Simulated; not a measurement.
**A series of single points on Lu**

System: Lu (P6₃/mmc, 2 atoms in the cell).
Method: Kohn-Sham DFT of a periodic cell, r2SCAN, built-in PAW, no spin polarisation.

The 5 runs differ only in the geometry, by an even scaling of the cell at fixed fractional positions. The structure derives from an entry of the Crystallography Open Database.

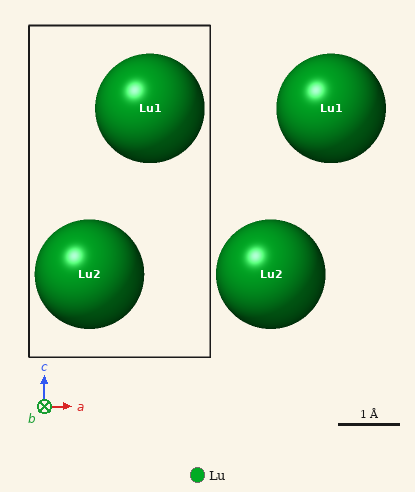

Figure 1. The structure of run 3 (spheres-only view of the cell of the calculation, repeated 2 × 1 × 1, along the b axis; atoms are numbered from 1 in the order of the input).

## Input of run 3
```yaml
crystal:
  lattice:
    - [3.4795885533, 0.0, 0.0]
    - [-1.7397942767, 3.0134120819, 0.0]
    - [0.0, 0.0, 5.5136445151]
  atoms:
    - { symbol: Lu, position: [0.6666666667, 0.3333333333, 0.75] }
    - { symbol: Lu, position: [0.3333333333, 0.6666666667, 0.25] }
hamiltonian:
  xc: r2scan
  pseudopotentials: { kind: paw }
kpoints:
  mp_grid: { grid: [9, 9, 5] }
scf:
  occupations: { method: fermi_dirac, width: 0.05 }
output:
  forces: true
  stress: true
  eigenvalues: true
```

Command:
```bash
dft run input.yaml --threads 2 --pin off --max-ram 5632MiB --backend cpu --events-out ev --progress --plain --runs-dir out
```

Lattice vectors (Å) and fractional positions of run 3:
```
   3.479589    0.000000    0.000000
  -1.739794    3.013412    0.000000
   0.000000    0.000000    5.513645
Lu  0.666667  0.333333  0.750000
Lu  0.333333  0.666667  0.250000
```

Run 4 differs from it as follows:
```diff
-    - [3.4795885533, 0.0, 0.0]
-    - [-1.7397942767, 3.0134120819, 0.0]
-    - [0.0, 0.0, 5.5136445151]
+    - [3.5491987075, 0.0, 0.0]
+    - [-1.7745993538, 3.0736962438, 0.0]
+    - [0.0, 0.0, 5.6239465347]
```

## Results, with one run withheld

```tsv
run	volume per atom (Å³)	free energy per atom, from the lowest run given (meV)	pressure (GPa)
1	27.727	10.08	2.46
2	28.317	3.09	1.36
3	28.906	0.00	0.34
4	30.676	?	?
5	31.266	20.93	−3.00
```

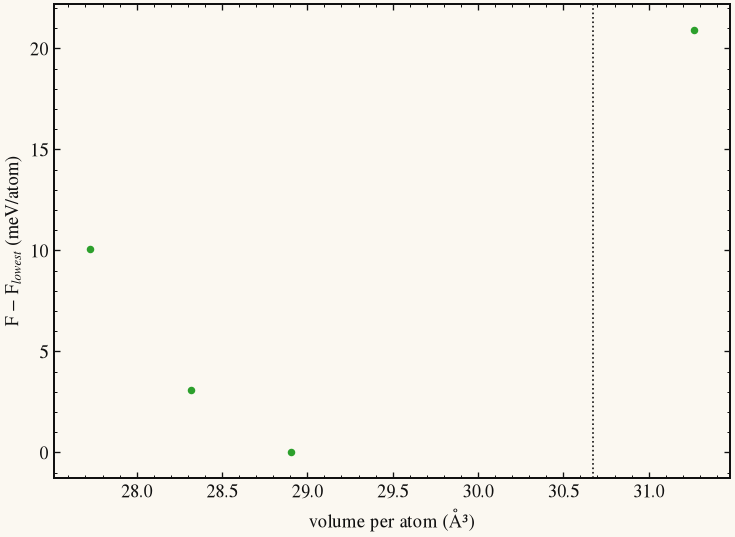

Figure 2. Free energy per atom of the runs given; the dotted line marks run 4.

Estimate the energy of run 4 from the others.

A quadratic polynomial in V^(−2/3) (the Birch–Murnaghan form), fitted to the 4 runs given, misses them by at most 0.04 meV per atom. With x = V^(−2/3) − 0.10593 Å⁻², it reads F = −0.11537 + 380.88 x + 8.6073e+05 x² (meV per atom). At run 4 it gives 11.38 meV per atom, and the run itself gives 11.22. The slope of the fit gives a pressure −dF/dV of −2.24 GPa there, and the run prints −2.27 GPa. The fit has its minimum at 29.096 Å³ per atom, where V d²F/dV² gives 47.1 GPa. Cell shape and fractional positions are held, so this is the stiffness under even scaling; the relaxed bulk modulus wasn't computed.

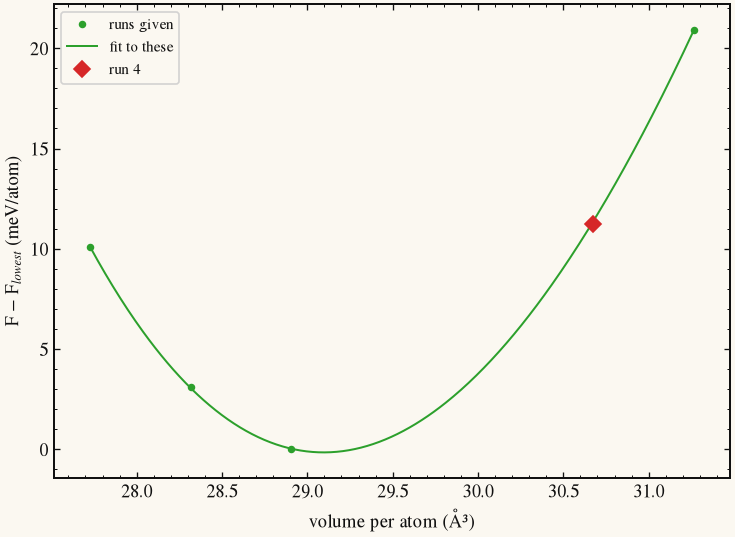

Figure 3. The fit and the withheld run.

## Output, shortened to warnings, some set-up lines, iterations and results (run 4)
```
Basis set: ecut = 500 eV, 1581 PW (Γ), exchange–correlation on 108×108×180 points (64 copies of the dense FFT grid, shifted against one another)
Symmetry: 24 space group operations
k-points: 36 of 405
Initial density: superposition of atomic densities (neutral atoms: chi_scale 0, normalization atom), corrected by the library's trained network
[...]
SCF iter   1: F=—  HF=-29487.403982 eV  |F-HF|=—  |Δ(HF+E_count)|=         —  Δρ=9.11e-3  dr2=3.01e-2  dr2_τ=1.85e-2  ethr=1.77e-3  ⟨swp⟩=5.3  Hψ=4141  notcnv=0
SCF iter   2: F=—  HF=-29487.393356 eV  |F-HF|=—  |Δ(HF+E_count)|=   1.06e-2  Δρ=6.27e-3  dr2=1.09e-2  dr2_τ=4.69e-3  ethr=6.02e-5  ⟨swp⟩=3.0  Hψ=2591  notcnv=0  defer=6
SCF iter   3: F=—  HF=-29487.381349 eV  |F-HF|=—  |Δ(HF+E_count)|=   1.20e-2  Δρ=3.53e-3  dr2=3.40e-3  dr2_τ=3.18e-4  ethr=2.18e-5  ⟨swp⟩=2.0  Hψ=2442  notcnv=0  defer=6
SCF iter   4: F=—  HF=-29487.383981 eV  |F-HF|=—  |Δ(HF+E_count)|=   2.63e-3  Δρ=8.49e-4  dr2=4.60e-4  dr2_τ=1.24e-5  ethr=6.80e-6  ⟨swp⟩=2.0  Hψ=2130  notcnv=0  defer=6
SCF iter   5: F=—  HF=-29487.383742 eV  |F-HF|=—  |Δ(HF+E_count)|=   2.40e-4  Δρ=2.32e-4  dr2=3.93e-5  dr2_τ=9.81e-7  ethr=9.21e-7  ⟨swp⟩=2.0  Hψ=1979  notcnv=0  defer=6
SCF iter   6: F=—  HF=-29487.383750 eV  |F-HF|=—  |Δ(HF+E_count)|=   8.23e-6  Δρ=7.96e-5  dr2=3.35e-6  dr2_τ=3.49e-7  ethr=7.86e-8  ⟨swp⟩=2.0  Hψ=1690  notcnv=0  defer=6
SCF iter   7: F=-29487.383744 eV  HF=-29487.383744 eV  |F-HF|=1.22e-8  |Δ(HF+E_count)|=   5.69e-6  Δρ=7.29e-6  dr2=2.48e-8  dr2_τ=1.61e-9  ethr=2.00e-10  ⟨swp⟩=6.2  Hψ=6862  …
SCF iter   1: F=—  HF=-29487.383744 eV  |F-HF|=—  |Δ(HF+E_count)|=         —  Δρ=7.42e-6  dr2=2.59e-8  dr2_τ=1.64e-9  ethr=1.59e-8  ⟨swp⟩=4.0  Hψ=8645  notcnv=0
SCF iter   2: F=-29487.383744 eV  HF=-29487.383744 eV  |F-HF|=7.98e-9  |Δ(HF+E_count)|=   2.14e-9  Δρ=4.98e-6  dr2=1.27e-8  dr2_τ=5.52e-10  ethr=5.19e-11  ⟨swp⟩=7.1  Hψ=5817  …
SCF 2 converged in 2 iterations: F = -29487.383744 eV  dr2 = 1.27e-8
SCF converged after 9 iterations (7 of them on 30 bands)
Free energy (F): -29487.383744 eV
Harris-Foulkes:  -29487.383744 eV  (|F-HF|=7.98e-9)
Internal energy: -29487.355117 eV  (E = F + TS)
E sigma→0 (E₀):  -29487.369431 eV
Entropy (-TS):   -0.028627 eV (-14.313 meV/atom)
Fermi energy:    12.843863 eV
--- Per-component energies (eV) ---
  E_band       = -76.419265
  E_kinetic    = 833.846193
  E_local      = -13707.386429  (includes V_loc(G=0)·N_el)
  E_nonlocal   = 1140.649701
  E_hartree    = 5739.946708
  E_xc         = -426.317729
  E_vxc        = -580.516591  (∫ρ·V_xc dr)
  E_paw        = -14767.229270  (= ΣΔE_a)
  E_vpaw       = 725.352229  (= ΣTr[D̂ρ^β])
  E_aug_tail   = 0.000025  (compensation charges beyond the density's cutoff)
  E_vtau       = 31.745254  (kinetic-family band-sum trace: ∫τ·v_τ [+ j·A + Jᵃ·Aᵃ] dr)
  E_ewald      = -8302.219362
  E_core_change = 1.355046  (= ΣΔE_core)
  E_smearing   = -0.028627  (= −TS)
  E_closure    = 0.000000  (closes the sum)
  Σ components = -29487.383744   (vs F -29487.383744, Δ=0.00e0)
--- Forces (eV/Å), atoms counted from 1 ---
  atom   1  Lu     0.00000000    -0.00000000     0.00000000
  atom   2  Lu     0.00000000     0.00000000     0.00000000
  max |Σ_I F_I| component: 6.94e-18 eV/Å
--- Stress (GPa, compression-positive) ---
       -1.984163       0.000000       0.000000
        0.000000      -1.984163       0.000000
        0.000000       0.000000      -2.829082
  P = ⅓ Tr σ = -2.2658 GPa (-22.658 kbar)
```

Time and hardware: 5 timed runs behind this (r2SCAN single point; inputs of 2 atoms) needed 14 to 15 s of wall time each (median 15 s), on 2 threads of Intel Xeon at 2.5 GHz (Skylake/Cascade Lake). The hosts were shared, so the times are rough. The program was a development build.
